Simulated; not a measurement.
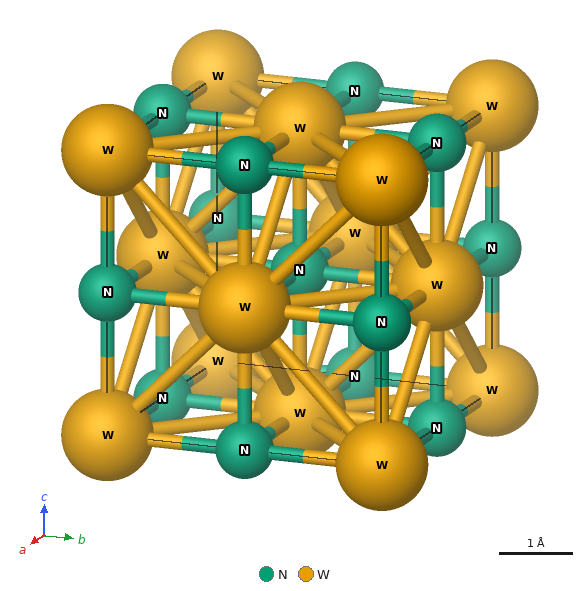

An orthographic ball-and-stick view of the structure, slightly off an axis. The lines enclose the simulation cell; boundary atoms appear with their images.

```
CELL_PARAMETERS angstrom
4.09471 0.00000 0.00000
0.00000 4.09471 0.00000
0.00000 0.00000 4.09471
ATOMIC_POSITIONS crystal
N 0.50000 0.00000 0.00000
N 0.00000 0.00000 0.50000
N 0.00000 0.50000 0.00000
N 0.50000 0.50000 0.50000
W 0.00000 0.00000 0.00000
W 0.00000 0.50000 0.50000
W 0.50000 0.50000 0.00000
W 0.50000 0.00000 0.50000
```

The calculation: unnamed code, DFT, PAW plane waves, r2SCAN, with E_cut = 500 eV, the zone sampled with 8×8×8 points, Fermi-Dirac smearing of 0.1 eV, no spin polarisation. The pressure of the cell is 93 GPa.

Question: Give the Bader charge of each element.

Answer: W +1.77 e; N -1.77 e.

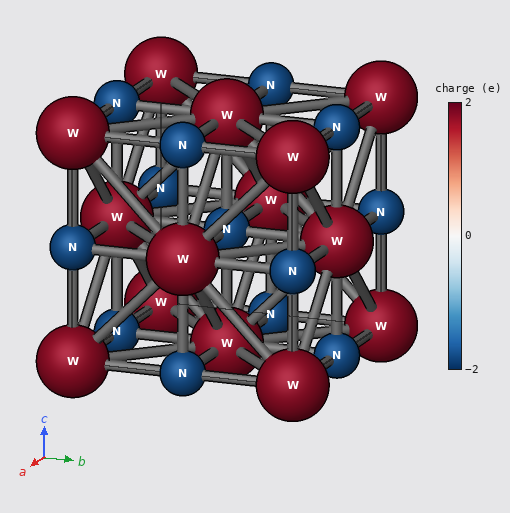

The atoms coloured by those charges.

Note that this is a structure as deposited in the Crystallography Open Database, scaled to 97.5 % of the listed volume, and that it hasn't been relaxed. It went into a calculation with the program.

At this level of theory the cell isn't at rest (compressed, at 93 GPa), so its distances can differ from those at equilibrium, the more so the softer the solid.

Cost: the run behind this (8 atoms in its input) needed 93 s of wall time on one thread (processor not recorded). The program was a development build.
